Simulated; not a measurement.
A series of calculations on HfIr3

## 1. Relaxation

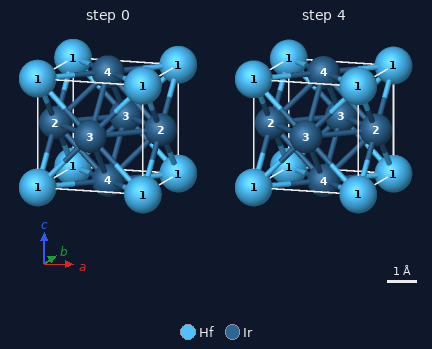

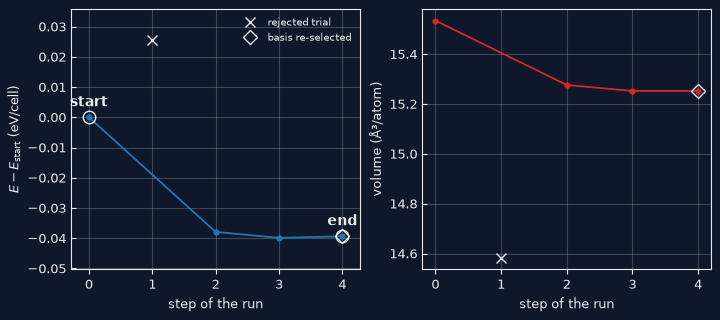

First and last geometry of a relaxation of solid HfIr₃ (set up in Pm-3m), with the history of the run. A ball-and-stick model of the cell of the calculation, seen slightly off an axis.

Case: relaxed at -3 GPa.

The calculation used DFT PBEsol, scalar-relativistic, plane waves, PAW. (plane-wave cutoff 420 eV; k-point mesh 12 × 12 × 12; occupations gaussian; smearing width 0.1 eV; target pressure -3 GPa; no spin polarisation; cell and atoms relaxed; force threshold 0.008 eV/Å; at most 50 steps)

Read the history and describe the run.

It converged. After 2 accepted moves (4 points after the start) the energy has fallen by 39.4 meV per cell of the calculation. With the target pressure of -3 GPa, the enthalpy E + pV changes by −18.2 meV per cell of the calculation. All forces vanish by symmetry, so only the cell relaxes. The pressure goes from −8.10 to −2.97 GPa. The line search rejected the trial step at point 1 of the run, counted from 0. At 1 point the geometry stayed and the basis and grid were re-selected for the new cell (energy shift of 0.5 meV per cell of the calculation at most each time). No atom moves by more than 0.005 Å relative to the cell. The volume changes by −1.8 %, with a = b = c 3.961 → 3.937 Å (−0.6 %). Among the contacts that change: Ir2–Ir3 2.801 → 2.784 Å, Hf1–Ir2 2.801 → 2.784 Å. The space group stays Pm-3m (No. 221).

| step | E − E(0), meV/atom | pressure, GPa | volume, Å³/atom | note |
| --- | --- | --- | --- | --- |
| 0 | 0.00 | -8.10 | 15.534 |  |
| 1 | 6.36 | 11.57 | 14.584 | rejected |
| 2 | -9.48 | -3.44 | 15.276 |  |
| 3 | -9.97 | -2.98 | 15.252 |  |
| 4 | -9.84 | -2.97 | 15.252 | same geometry, new basis |

## 2. Relaxation

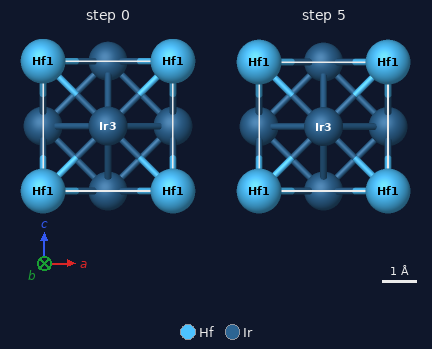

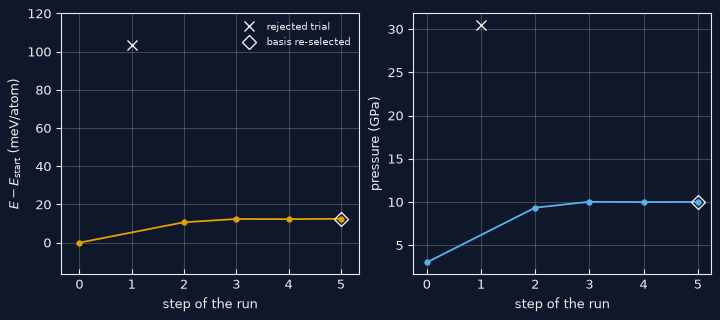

First and last geometry of a relaxation of crystalline HfIr3 (set up in Pm-3m), with the history of the run. The picture is a ball-and-stick view of the cell of the calculation, seen along the b axis.

Case: relaxed at 10 GPa.

Theory: DFT PBEsol, scalar-relativistic, plane waves, PAW. (plane-wave cutoff 420 eV; k-point mesh 12 × 12 × 12; occupations fermi dirac; smearing width 0.15 eV; target pressure 10 GPa; no spin polarisation; cell and atoms relaxed; force threshold 0.001 eV/Å; at most 60 steps)

Did the run converge, and what did it change?

It converged. No atom moves by more than 0.005 Å relative to the cell. Cell: a = b = c 3.913 → 3.885 Å (−0.7 %). Volume −2.1 %. Among the contacts that change: Hf–Ir 2.767 → 2.747 Å, Ir–Ir 2.767 → 2.747 Å. The space group stays Pm-3m (No. 221). The energy rises by 12.5 meV per atom in 3 accepted moves (5 points after the start). With the target pressure of 10 GPa, the enthalpy E + pV changes by −6.9 meV per atom. All forces vanish by symmetry, so only the cell relaxes. The pressure goes from 3.01 to 10.01 GPa. The line search rejected the trial step at point 1 of the run, counted from 0. At 1 point the geometry stayed and the basis and grid were re-selected for the new cell (energy shift of 0.2 meV per atom at most each time).

| step | E − E(0), meV/atom | pressure, GPa | volume, Å³/atom | note |
| --- | --- | --- | --- | --- |
| 0 | 0.00 | 3.01 | 14.975 |  |
| 1 | 103.63 | 30.48 | 13.921 | rejected |
| 2 | 10.68 | 9.34 | 14.692 |  |
| 3 | 12.40 | 10.03 | 14.663 |  |
| 4 | 12.33 | 10.00 | 14.664 |  |
| 5 | 12.49 | 10.01 | 14.664 | same geometry, new basis |

## 3. Series

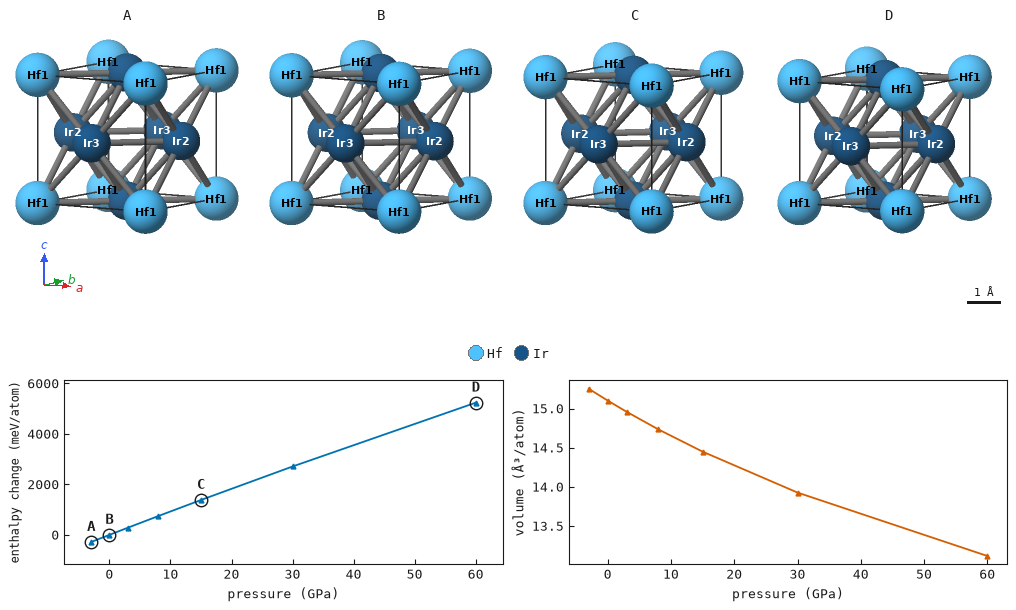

Members of a series of calculations on solid HfIr₃ (set up in Pm-3m), marked on the first curve. A ball-and-stick model of the cell of the calculation, seen from a free direction.

These are results of DFT PBEsol, scalar-relativistic, plane waves, PAW, not measurements. Set-up: plane-wave cutoff 420 eV; k-point mesh 12 × 12 × 12; occupations gaussian; smearing width 0.1 eV; no spin polarisation.

How does the crystal respond to pressure?

The structure is relaxed at several pressures. A (pressure −3.0 GPa): enthalpy change −284 meV/atom, volume 15.25 Å³ per atom. B (pressure 0.0 GPa): enthalpy change 0.0 meV/atom, volume 15.10 Å³ per atom. C (pressure 15.0 GPa): enthalpy change 1382 meV/atom, volume 14.45 Å³ per atom. D (pressure 60.0 GPa): enthalpy change 5237 meV/atom, volume 13.12 Å³ per atom. The rest compares A with D. Cell: a = b = c 3.937 → 3.744 Å (−4.9 %). Volume −14.0 %. Among the bonded contacts that change: Hf–Ir 2.784 → 2.647 Å, Ir–Ir 2.784 → 2.647 Å.

Timing: 8 of the runs behind this (inputs of 4 atoms) took 41 to 97 s of wall time each (median 46 s), on one thread of Arm Neoverse V1 or Arm Neoverse V2. Launch command of the longest: `dft run input.yaml --threads 1 --pin off --max-ram 3072MiB --backend cpu --events-out ev --progress --plain --runs-dir out`. The hosts were shared with other jobs. The program was a development build.
